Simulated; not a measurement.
**A series of single points on Ti**

System: Ti (1 atom in the cell).
Method: DFT PBEsol, scalar-relativistic, plane waves, PAW, no spin polarisation.

The 8 runs differ only in the geometry, by a strain of the cell at fixed fractional positions. Against run 4, the strain is εxx = −0.96 η and εyy = η. The structure derives from an entry of the Crystallography Open Database.

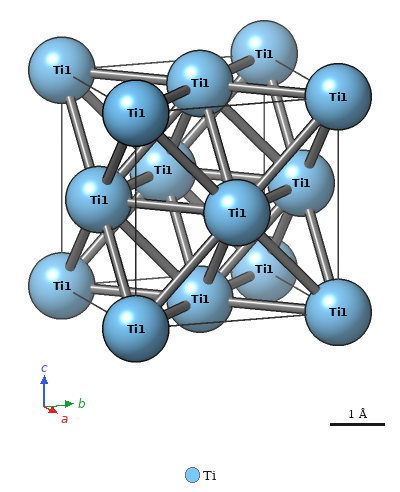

Figure 1. The structure of run 4 (ball-and-stick view of the cell 4 times as large as that of the calculation, set on its symmetry axes, seen slightly off an axis; atoms are numbered from 1 in the order of the input).

**Input of run 4**
```yaml
crystal:
  lattice:
    - [0.0, 1.984325, 2.03]
    - [2.075675, 0.0, 2.03]
    - [2.075675, 1.984325, 0.0]
  atoms:
    - { symbol: Ti, position: [0.0, 0.0, 0.0] }
basis:
  ecutwfc: 420
kpoints:
  mp_grid: { grid: [20, 20, 20] }
hamiltonian:
  xc: pbesol
scf:
  occupations: { method: gaussian, width: 0.15 }
output:
  forces: true
  stress: true
  eigenvalues: true
```

Lattice vectors (Å) and fractional positions of run 4:
```
   0.000000    1.984325    2.030000
   2.075675    0.000000    2.030000
   2.075675    1.984325    0.000000
Ti  0.000000  0.000000  0.000000
```

Run 2 differs from it as follows:
```diff
-    - [0.0, 1.984325, 2.03]
-    - [2.075675, 0.0, 2.03]
-    - [2.075675, 1.984325, 0.0]
+    - [0.0, 1.93865, 2.03]
+    - [2.12135, 0.0, 2.03]
+    - [2.12135, 1.93865, 0.0]
```

**Results, with one run withheld**

| run | strain parameter η (%) | free energy per atom, from the lowest run given (meV) | pressure (GPa) |
| --- | --- | --- | --- |
| 1 | −3.0691 | 9.02 | −0.05 |
| 2 | −2.3018 | ? | ? |
| 3 | −1.5345 | 4.69 | −0.17 |
| 4 | 0.0000 | 1.63 | −0.24 |
| 5 | 0.7673 | 0.62 | −0.26 |
| 6 | 1.5345 | 0.00 | −0.28 |
| 7 | 5.3708 | 2.98 | −0.21 |
| 8 | 8.4399 | 11.57 | 0.01 |

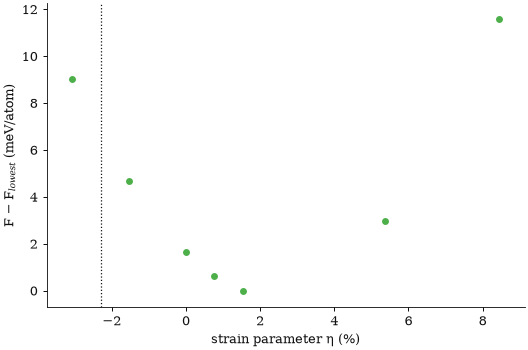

Figure 2. Free energy per atom of the runs given; the dotted line marks run 2.

Fit the runs given and predict run 2.

A cubic polynomial in the coordinate, fitted to the 7 runs given, misses them by at most 0.13 meV per atom. With x = η − 1.6441, it reads F = 0.068761 − 0.3986 x + 0.31588 x² − 0.0011439 x³ (meV per atom). At run 2 it gives 6.63 meV per atom, and the run itself gives 6.71. The fit has its minimum at η = 2.2772 %.

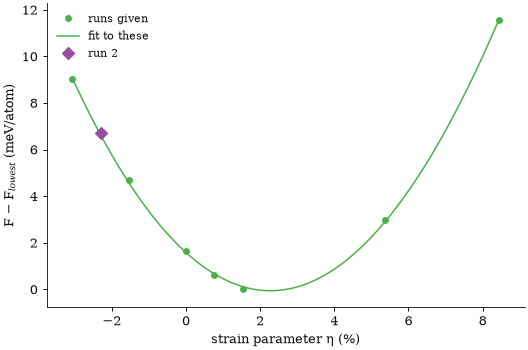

Figure 3. The fit and the withheld run.

**Output, shortened to warnings, some set-up lines, iterations and results (run 2)**
```
Basis set: ecut = 420 eV, 323 PW (Γ), exchange–correlation on 40×40×40 points (8 copies of the dense FFT grid, shifted against one another)
Symmetry: 8 space group operations
k-points: 1166 of 8000
Initial density: superposition of atomic densities (neutral atoms: chi_scale 0, normalization atom), corrected by the library's trained network
[...]
SCF iter   1: F=—  HF=-2473.844676 eV  |F-HF|=—  |Δ(HF+E_count)|=         —  Δρ=6.62e-3  dr2=5.33e-3  ethr=1.77e-3  ⟨swp⟩=4.4  Hψ=59891  notcnv=0
SCF iter   2: F=—  HF=-2473.842924 eV  |F-HF|=—  |Δ(HF+E_count)|=   1.75e-3  Δρ=2.01e-3  dr2=4.15e-4  ethr=4.44e-5  ⟨swp⟩=3.0  Hψ=30614  notcnv=0  defer=2
SCF iter   3: F=—  HF=-2473.842822 eV  |F-HF|=—  |Δ(HF+E_count)|=   1.03e-4  Δρ=9.60e-4  dr2=3.84e-5  ethr=3.46e-6  ⟨swp⟩=2.9  Hψ=19327  notcnv=0  defer=2
SCF iter   4: F=—  HF=-2473.842842 eV  |F-HF|=—  |Δ(HF+E_count)|=   1.97e-5  Δρ=7.70e-5  dr2=3.58e-7  ethr=3.20e-7  ⟨swp⟩=1.0  Hψ=11658  notcnv=0  defer=2
SCF iter   5: F=-2473.842842 eV  HF=-2473.842842 eV  |F-HF|=4.81e-9  |Δ(HF+E_count)|=   7.59e-8  Δρ=8.10e-6  dr2=9.05e-9  ethr=2.98e-9  ⟨swp⟩=2.0  Hψ=13379  notcnv=0  defer=2
SCF iter   6: F=-2473.842842 eV  HF=-2473.842842 eV  |F-HF|=2.91e-11  |Δ(HF+E_count)|=   1.48e-9  Δρ=7.65e-7  dr2=6.14e-11  ethr=7.55e-11  ⟨swp⟩=1.8  Hψ=35776  notcnv=0
SCF 1 converged in 6 iterations: F = -2473.842842 eV  dr2 = 6.14e-11
SCF converged after 6 iterations
Free energy (F): -2473.842842 eV
Harris-Foulkes:  -2473.842842 eV  (|F-HF|=2.91e-11)
Internal energy: -2473.822467 eV  (E = F + TS)
E sigma→0 (E₀):  -2473.832654 eV
Entropy (-TS):   -0.020374 eV (-20.374 meV/atom)
Fermi energy:    13.748981 eV
--- Per-component energies (eV) ---
  E_band       = -149.392130
  E_kinetic    = 273.261059
  E_local      = -791.795349  (includes V_loc(G=0)·N_el)
  E_nonlocal   = 9.543801
  E_hartree    = 326.089253
  E_xc         = -96.923945
  E_vxc        = -121.804903  (∫ρ·V_xc dr)
  E_paw        = -1022.653638  (= ΣΔE_a)
  E_vpaw       = -170.775544  (= ΣTr[D̂ρ^β])
  E_aug_tail   = 0.000112  (compensation charges beyond the density's cutoff)
  E_ewald      = -1171.483144
  E_core_change = 0.139384  (= ΣΔE_core)
  E_smearing   = -0.020374  (= −TS)
  E_closure    = 0.000000  (closes the sum)
  Σ components = -2473.842842   (vs F -2473.842842, Δ=0.00e0)
--- Forces (eV/Å), atoms counted from 1 ---
  atom   1  Ti    -0.00000000    -0.00000000     0.00000000
  max |Σ_I F_I| component: 3.70e-32 eV/Å
--- Stress (GPa, compression-positive) ---
       -1.489765      -0.000000       0.000000
       -0.000000       1.293627       0.000000
        0.000000       0.000000      -0.145034
  P = ⅓ Tr σ = -0.1137 GPa (-1.137 kbar)
```

Run times: 8 timed runs behind this (PBEsol single point) needed 12 to 13 s of wall time each (median 13 s), on one thread (processor not recorded). The program was a development build.
